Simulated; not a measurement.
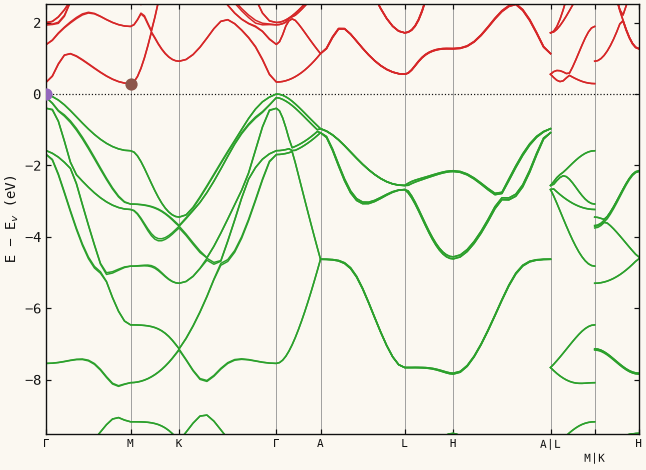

Describe the figure.

Band structure of wurtzite GeSi, space group P6_3mc (No. 186), 4 atoms in the cell (a = 3.904 Å, c = 6.451 Å (hexagonal axes)). Level of theory: PBEsol, built-in PAW, spin-orbit coupling, no magnetisation, 8×8×4 k mesh, 420 eV cutoff, Fermi-Dirac smearing of 0.05 eV. Energies are counted from the top of the valence band.

The bands leave a gap. The gap along this path is 0.29 eV, from the valence-band top at Γ to the conduction-band bottom at M; the smallest direct gap, at Γ, is only slightly larger at 0.34 eV. At Γ the lowest conduction band lies only 0.04 eV higher. The top valence band spans 3.5 eV and the lowest conduction band 2.2 eV. The direct gaps are 4.37 eV at K, 0.34 eV at Γ and 2.10 eV at A.

The PAW data sets were made with another functional. LDA, GGA and most meta-GGA functionals understate gaps. The cell comes from a database of computed structures, and whether it is the stable form of this composition wasn't checked.

Timing: a run of the PBEsol band structure with spin-orbit coupling behind this (4 atoms in its input) took 90 s of wall time on 2 threads of Arm Neoverse N1, with a peak memory of 0.73 GiB. The host was shared with other jobs. The program was a development build.
